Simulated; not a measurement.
**From Cr to Fe**

System: Cr (1 atom in the cell).
Method of run 1: DFT PBEsol, scalar-relativistic, plane waves, PAW, spin-polarised.
System of run 2: Fe (Fm-3m, 1 atom in the cell).

On run 1: The structure was made by swapping elements on the sites of another compound; it need not be a known phase. On run 2: The structure was made by swapping elements on the sites of another compound; it need not be a known phase. It belongs to a series of runs on one base structure; here: Al -> Fe on all its sites. Text and figures count atoms from 1; the logs count them from 0 in places.

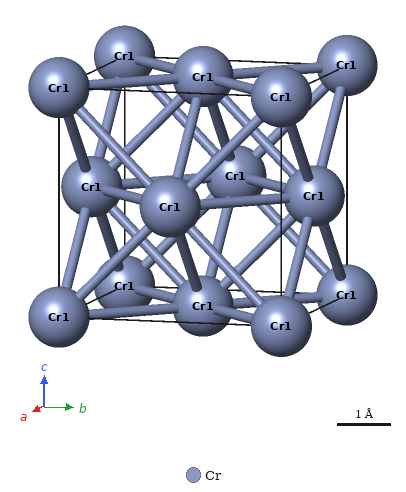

Fig. 1: The structure (ball-and-stick view of the cell 4 times as large as that of the calculation, set on its symmetry axes, seen slightly off an axis; atoms are numbered from 1 in the order of the input). An atom can appear more than once, as a periodic image. Near neighbours in the periodic cell (some may lie outside the picture): Cr has 12 Cr at 3.12 Å.

**Input file, run 1**
```yaml
crystal:
  lattice:
    - [0.0, 2.2033871507, 2.2033871507]
    - [2.2033871507, 0.0, 2.2033871507]
    - [2.2033871507, 2.2033871507, 0.0]
  atoms:
    - { symbol: Cr, position: [0.0, 0.0, 0.0], spin: 3.0 }
basis:
  ecutwfc: 420
kpoints:
  mp_grid: { grid: [8, 8, 8] }
hamiltonian:
  xc: pbesol
scf:
  occupations: { method: gaussian, width: 0.1 }
  lower_state_search: "off"
output:
  forces: true
  stress: true
  eigenvalues: true
  populations: true
magnetization:
  spin_polarized: true
```

Launched with:
```bash
dft run input.yaml --threads 1 --pin off --max-ram 2560MiB --backend cpu --events-out ev --progress --plain --runs-dir out
```

Hardware: 1 thread of Intel Xeon (Granite Rapids), 192 GiB of memory available, shared host.

**Output, shortened to warnings, some set-up lines, iterations and results (run 1)**
```
Basis set: ecut = 420 eV, 411 PW (Γ), exchange–correlation on 48×48×48 points (8 copies of the dense FFT grid, shifted against one another)
Symmetry: 48 space group operations
k-points: 29 of 512
Initial density: superposition of atomic densities (chi_scale 0.1, normalization cell)
[...]
SCF iter   1: F=—  HF=-3348.366445 eV  |F-HF|=—  |Δ(HF+E_count)|=         —  Δρ=1.34e-1 (↑1.34e-1 ↓5.38e-2)  dr2=7.50e0  dr2_m=4.09e-1  M=2.239 μB ∫|m|=2.240 μB  β_m=0.30  …
SCF iter   2: F=—  HF=-3347.107426 eV  |F-HF|=—  |Δ(HF+E_count)|=    1.26e0  Δρ=3.15e-2 (↑2.19e-2 ↓3.15e-2)  dr2=7.07e-1  dr2_m=2.04e-2  M=2.913 μB ∫|m|=2.915 μB  β_m=0.30  …
SCF iter   3: F=—  HF=-3347.024602 eV  |F-HF|=—  |Δ(HF+E_count)|=   8.28e-2  Δρ=6.15e-2 (↑6.15e-2 ↓3.01e-2)  dr2=1.48e-1  dr2_m=3.86e-1  M=3.459 μB ∫|m|=3.459 μB  β_m=0.30  …
SCF iter   4: F=—  HF=-3347.001291 eV  |F-HF|=—  |Δ(HF+E_count)|=   2.33e-2  Δρ=2.92e-2 (↑2.92e-2 ↓2.54e-2)  dr2=2.73e-2  dr2_m=1.35e-1  M=3.355 μB ∫|m|=3.356 μB  β_m=0.19  …
SCF iter   5: F=—  HF=-3347.018380 eV  |F-HF|=—  |Δ(HF+E_count)|=   1.71e-2  Δρ=2.80e-2 (↑2.80e-2 ↓2.37e-2)  dr2=1.25e-2  dr2_m=1.25e-1  M=3.516 μB ∫|m|=3.516 μB  β_m=0.06  …
SCF iter   6: F=—  HF=-3347.027514 eV  |F-HF|=—  |Δ(HF+E_count)|=   9.13e-3  Δρ=2.12e-2 (↑1.45e-2 ↓2.12e-2)  dr2=1.18e-2  dr2_m=6.15e-2  M=3.540 μB ∫|m|=3.540 μB  β_m=0.71  …
SCF iter   7: F=—  HF=-3347.099907 eV  |F-HF|=—  |Δ(HF+E_count)|=   7.24e-2  Δρ=3.98e-3 (↑3.98e-3 ↓3.84e-3)  dr2=5.93e-3  dr2_m=7.99e-4  M=4.078 μB ∫|m|=4.078 μB  β_m=0.82  …
SCF iter   8: F=—  HF=-3347.099642 eV  |F-HF|=—  |Δ(HF+E_count)|=   2.65e-4  Δρ=4.60e-3 (↑4.60e-3 ↓2.92e-3)  dr2=9.30e-4  dr2_m=2.70e-3  M=4.029 μB ∫|m|=4.029 μB  β_m=0.91  …
SCF iter   9: F=—  HF=-3347.100424 eV  |F-HF|=—  |Δ(HF+E_count)|=   7.83e-4  Δρ=3.72e-3 (↑3.72e-3 ↓2.40e-3)  dr2=4.60e-4  dr2_m=1.79e-3  M=4.045 μB ∫|m|=4.045 μB  β_m=0.81  …
SCF iter  10: F=—  HF=-3347.100739 eV  |F-HF|=—  |Δ(HF+E_count)|=   3.15e-4  Δρ=1.41e-3 (↑1.41e-3 ↓9.40e-4)  dr2=5.93e-5  dr2_m=2.63e-4  M=4.041 μB ∫|m|=4.041 μB  β_m=0.90  …
SCF iter  11: F=—  HF=-3347.100799 eV  |F-HF|=—  |Δ(HF+E_count)|=   6.00e-5  Δρ=3.46e-4 (↑3.46e-4 ↓2.28e-4)  dr2=3.72e-6  dr2_m=1.57e-5  M=4.038 μB ∫|m|=4.038 μB  β_m=0.95  …
SCF iter  12: F=—  HF=-3347.100803 eV  |F-HF|=—  |Δ(HF+E_count)|=   4.06e-6  Δρ=5.71e-5 (↑5.71e-5 ↓3.94e-5)  dr2=9.63e-8  dr2_m=4.42e-7  M=4.037 μB ∫|m|=4.037 μB  β_m=0.98  …
SCF iter  13: F=-3347.100804 eV  HF=-3347.100804 eV  |F-HF|=1.12e-9  |Δ(HF+E_count)|=   1.23e-7  Δρ=5.82e-6 (↑5.82e-6 ↓4.38e-6)  dr2=8.96e-10  dr2_m=4.94e-9  M=4.037 μB …
SCF 1 converged in 13 iterations: F = -3347.100804 eV  dr2 = 8.96e-10
SCF converged after 13 iterations
Magnetization: 4.0370 μB (9.0185 up, 4.9815 down)
Absolute magnetization: 4.0371 μB (∫|ρ↑−ρ↓|, with the PAW one-centre terms)
Spin contamination: 0.0197 ħ² per cell (⟨S²⟩ above its minimum at these occupations)
Per-site moments (μB) at R_I (Å): [(3.7516003212592866, 1.2853747465674021)]
Free energy (F): -3347.100804 eV
Harris-Foulkes:  -3347.100804 eV  (|F-HF|=1.12e-9)
Internal energy: -3347.085610 eV  (E = F + TS)
E sigma→0 (E₀):  -3347.093207 eV
Entropy (-TS):   -0.015194 eV (-15.194 meV/atom)
Fermi energy:    9.271208 eV
--- Per-component energies (eV) ---
  E_band       = -272.349461
  E_kinetic    = 337.538493
  E_local      = -1714.701543  (includes V_loc(G=0)·N_el)
  E_nonlocal   = 86.548239
  E_hartree    = 717.611898
  E_xc         = -134.381687
  E_vxc        = -171.925906  (∫ρ·V_xc dr)
  E_paw        = -1171.667695  (= ΣΔE_a)
  E_vpaw       = -245.034288  (= ΣTr[D̂ρ^β])
  E_aug_tail   = 0.000341  (compensation charges beyond the density's cutoff)
  E_ewald      = -1468.193655
  E_core_change = 0.160000  (= ΣΔE_core)
  E_smearing   = -0.015194  (= −TS)
  E_closure    = 0.000000  (closes the sum)
  Σ components = -3347.100804   (vs F -3347.100804, Δ=0.00e0)
--- Forces (eV/Å), atoms counted from 1 ---
  atom   1  Cr    -0.00000000     0.00000000    -0.00000000
  max |Σ_I F_I| component: 1.40e-31 eV/Å
--- Stress (GPa, compression-positive) ---
      -13.350389       0.000000      -0.000000
        0.000000     -13.350389      -0.000000
       -0.000000      -0.000000     -13.350389
  P = ⅓ Tr σ = -13.3504 GPa (-133.504 kbar)
--- Löwdin populations: 1 site ---
  site symbol       q [e]    m [muB]
     0     Cr     13.8718     3.9969
  spilling = 0.009156 (of n_electrons = 14.000000)
```

The input of run 2 differs as follows (lines with − go, lines with + come):
```diff
-    - [0.0, 2.2033871507, 2.2033871507]
-    - [2.2033871507, 0.0, 2.2033871507]
-    - [2.2033871507, 2.2033871507, 0.0]
+    - [0.0, 2.1278227894, 2.1278227894]
+    - [2.1278227894, 0.0, 2.1278227894]
+    - [2.1278227894, 2.1278227894, 0.0]
-    - { symbol: Cr, position: [0.0, 0.0, 0.0], spin: 3.0 }
+    - { symbol: Fe, position: [0.0, 0.0, 0.0], spin: 4.0 }
```

What does this change do to the results?

The total energies belong to different systems, so their difference says nothing on which is more stable or more accurate. The net moment of the cell goes from 4.04 to 3.09 μB. The pressure goes from −13.35 to −29.39 GPa. The volume per atom goes from 21.39 to 19.27 Å³. The SCF takes 8 iterations against 13. The plane waves at Γ go from 411 to 339.

**Output, shortened to warnings, some set-up lines, iterations and results (run 2)**
```
Basis set: ecut = 420 eV, 339 PW (Γ), exchange–correlation on 48×48×48 points (8 copies of the dense FFT grid, shifted against one another)
Symmetry: 48 space group operations
k-points: 29 of 512
Initial density: superposition of atomic densities (chi_scale 0.1, normalization cell)
[...]
SCF iter   1: F=—  HF=-4447.334715 eV  |F-HF|=—  |Δ(HF+E_count)|=         —  Δρ=3.67e-2 (↑3.67e-2 ↓3.64e-2)  dr2=1.42e-2  dr2_m=2.23e-1  M=3.238 μB ∫|m|=3.316 μB  β_m=0.30  …
SCF iter   2: F=—  HF=-4447.389642 eV  |F-HF|=—  |Δ(HF+E_count)|=   5.49e-2  Δρ=2.85e-2 (↑2.85e-2 ↓2.47e-2)  dr2=1.51e-2  dr2_m=1.16e-1  M=3.216 μB ∫|m|=3.313 μB  β_m=0.65  …
SCF iter   3: F=—  HF=-4447.501170 eV  |F-HF|=—  |Δ(HF+E_count)|=   1.12e-1  Δρ=2.75e-2 (↑1.55e-2 ↓2.75e-2)  dr2=2.52e-1  dr2_m=9.67e-3  M=3.040 μB ∫|m|=3.211 μB  β_m=0.43  …
SCF iter   4: F=—  HF=-4447.454394 eV  |F-HF|=—  |Δ(HF+E_count)|=   4.68e-2  Δρ=2.79e-3 (↑1.37e-3 ↓2.79e-3)  dr2=1.75e-3  dr2_m=3.18e-4  M=3.095 μB ∫|m|=3.267 μB  β_m=0.71  …
SCF iter   5: F=—  HF=-4447.454686 eV  |F-HF|=—  |Δ(HF+E_count)|=   2.92e-4  Δρ=1.29e-3 (↑8.57e-4 ↓1.29e-3)  dr2=5.52e-4  dr2_m=3.39e-5  M=3.088 μB ∫|m|=3.268 μB  β_m=0.84  …
SCF iter   6: F=—  HF=-4447.454662 eV  |F-HF|=—  |Δ(HF+E_count)|=   2.33e-5  Δρ=5.86e-5 (↑5.86e-5 ↓5.56e-5)  dr2=2.51e-8  dr2_m=5.66e-7  M=3.088 μB ∫|m|=3.271 μB  β_m=0.92  …
SCF iter   7: F=—  HF=-4447.454670 eV  |F-HF|=—  |Δ(HF+E_count)|=   7.37e-6  Δρ=2.51e-5 (↑9.20e-6 ↓2.51e-5)  dr2=6.32e-8  dr2_m=4.08e-8  M=3.087 μB ∫|m|=3.271 μB  β_m=0.96  …
SCF iter   8: F=-4447.454670 eV  HF=-4447.454670 eV  |F-HF|=5.10e-9  |Δ(HF+E_count)|=   8.59e-8  Δρ=4.62e-6 (↑3.34e-6 ↓4.62e-6)  dr2=6.34e-9  dr2_m=3.76e-10  M=3.087 μB …
SCF 1 converged in 8 iterations: F = -4447.454670 eV  dr2 = 6.34e-9
SCF converged after 8 iterations
Magnetization: 3.0869 μB (9.5434 up, 6.4566 down)
Absolute magnetization: 3.2708 μB (∫|ρ↑−ρ↓|, with the PAW one-centre terms)
Spin contamination: 0.0900 ħ² per cell (⟨S²⟩ above its minimum at these occupations)
Per-site moments (μB) at R_I (Å): [(3.172219114777075, 1.2412932869271125)]
Free energy (F): -4447.454670 eV
Harris-Foulkes:  -4447.454670 eV  (|F-HF|=5.10e-9)
Internal energy: -4447.447342 eV  (E = F + TS)
E sigma→0 (E₀):  -4447.451006 eV
Entropy (-TS):   -0.007327 eV (-7.327 meV/atom)
Fermi energy:    9.707142 eV
--- Per-component energies (eV) ---
  E_band       = -354.502184
  E_kinetic    = 338.592091
  E_local      = -2682.295054  (includes V_loc(G=0)·N_el)
  E_nonlocal   = 227.831360
  E_hartree    = 1104.468045
  E_xc         = -111.831508
  E_vxc        = -144.363931  (∫ρ·V_xc dr)
  E_paw        = -1338.651462  (= ΣΔE_a)
  E_vpaw       = -303.198420  (= ΣTr[D̂ρ^β])
  E_aug_tail   = 0.000940  (compensation charges beyond the density's cutoff)
  E_ewald      = -1985.740956
  E_core_change = 0.179202  (= ΣΔE_core)
  E_smearing   = -0.007327  (= −TS)
  E_closure    = 0.000000  (closes the sum)
  Σ components = -4447.454670   (vs F -4447.454670, Δ=0.00e0)
--- Forces (eV/Å), atoms counted from 1 ---
  atom   1  Fe    -0.00000000    -0.00000000    -0.00000000
  max |Σ_I F_I| component: 1.48e-31 eV/Å
--- Stress (GPa, compression-positive) ---
      -29.389899      -0.000000       0.000000
       -0.000000     -29.389899       0.000000
        0.000000       0.000000     -29.389899
  P = ⅓ Tr σ = -29.3899 GPa (-293.899 kbar)
--- Löwdin populations: 1 site ---
  site symbol       q [e]    m [muB]
     0     Fe     15.7193     3.2040
  spilling = 0.017545 (of n_electrons = 16.000000)
```

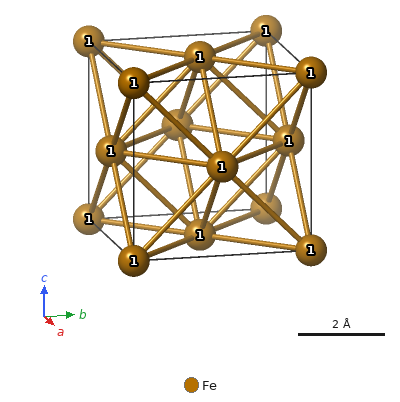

Fig. 2: The input structure of run 2 (ball-and-stick view of the cell 4 times as large as that of the calculation, set on its symmetry axes, seen slightly off an axis; atoms are numbered from 1 in the order of the input). An atom can appear more than once, as a periodic image.

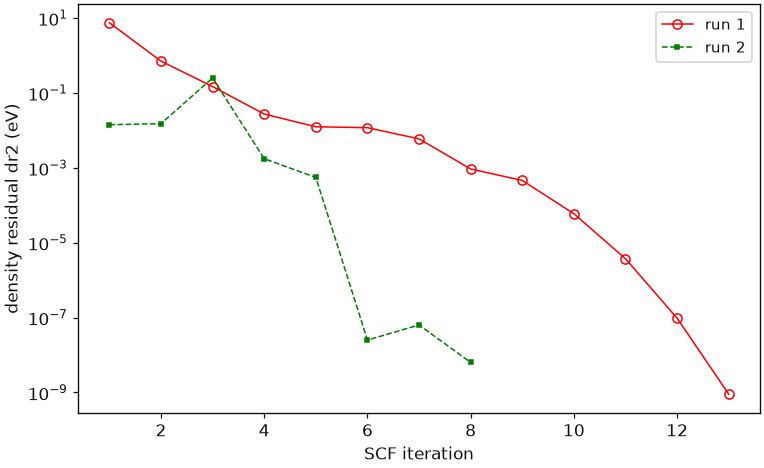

Fig. 3: Convergence of the two runs: density residual dr2 against the SCF iteration. Run 1 takes 13 iterations in all, and run 2 takes 8.

**The two runs side by side**

| quantity | run 1 | run 2 |
| --- | --- | --- |
| outcome | converged | converged |
| free energy per atom (eV) | −3347.1008 | −4447.4547 |
| energy per atom, smearing taken to zero (eV) | −3347.0932 | −4447.4510 |
| gap on the mesh (eV) | 0.00 | 0.00 |
| net moment of the cell (μB) | 4.04 | 3.09 |
| absolute moment of the cell (μB) | 4.04 | 3.27 |
| pressure (GPa) | −13.35 | −29.39 |
| volume per atom (Å³) | 21.39 | 19.27 |
| largest force (eV/Å) | 0.000 | 0.000 |
| SCF iterations | 13 | 8 |
| irreducible k-points | 29 | 29 |
| plane waves at Γ | 411 | 339 |
| wall time (shared host) | 1 s | 0.9 s |

For run 1: The cell is under a tension of 13.4 GPa at this level, so it is not at its volume of zero pressure. For run 2: The cell is under a tension of 29 GPa at this level, so it is not at its volume of zero pressure.
